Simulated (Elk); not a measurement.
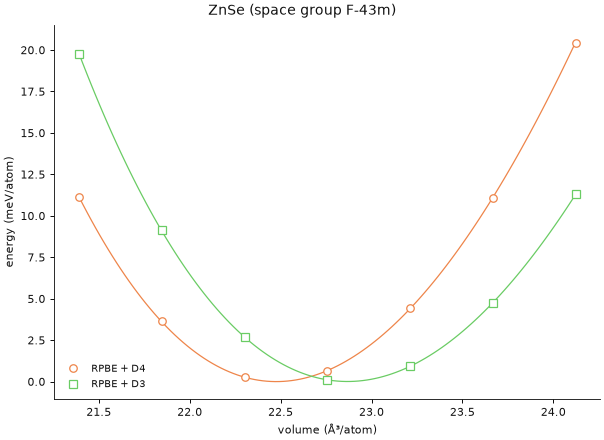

The plot gives the computed energy against volume, with one curve for each functional, for ZnSe (space group F-43m).

Calculation (Elk 11.2.3 (patched build)): all-electron LAPW DFT, no spin polarisation; energies at scaled volumes of the given cell, shape and fractions fixed, counted from the fit's minimum, third-order Birch-Murnaghan fit. All runs: no spin polarisation.

k mesh 8×8×8; occupations Fermi–Dirac; smearing width 0.05 eV; potentials APW+lo converged.

**Order the curves by fitted equilibrium volume, smallest first.**

RPBE + D4 22.476, RPBE + D3 22.868 Å³/atom.

**Order the curves by fitted bulk modulus, smallest first.**

RPBE + D3 58.3, RPBE + D4 62.1 GPa.

The computed values:

RPBE + D4:
```json
{"volume (Å³/atom)": "21.39", "energy (meV/atom)": "11.13"}
{"volume (Å³/atom)": "21.85", "energy (meV/atom)": "3.64"}
{"volume (Å³/atom)": "22.30", "energy (meV/atom)": "0.25"}
{"volume (Å³/atom)": "22.76", "energy (meV/atom)": "0.64"}
{"volume (Å³/atom)": "23.21", "energy (meV/atom)": "4.41"}
{"volume (Å³/atom)": "23.67", "energy (meV/atom)": "11.09"}
{"volume (Å³/atom)": "24.12", "energy (meV/atom)": "20.43"}
```

RPBE + D3:
```json
{"volume (Å³/atom)": "21.39", "energy (meV/atom)": "19.76"}
{"volume (Å³/atom)": "21.85", "energy (meV/atom)": "9.11"}
{"volume (Å³/atom)": "22.30", "energy (meV/atom)": "2.66"}
{"volume (Å³/atom)": "22.76", "energy (meV/atom)": "0.08"}
{"volume (Å³/atom)": "23.21", "energy (meV/atom)": "0.93"}
{"volume (Å³/atom)": "23.67", "energy (meV/atom)": "4.76"}
{"volume (Å³/atom)": "24.12", "energy (meV/atom)": "11.28"}
```

Time and hardware: the RPBE+D4 equation of state behind this (2 atoms in its input) needed 21 min (wall time) on 2 threads of Arm Neoverse V1. The host was shared with other jobs.
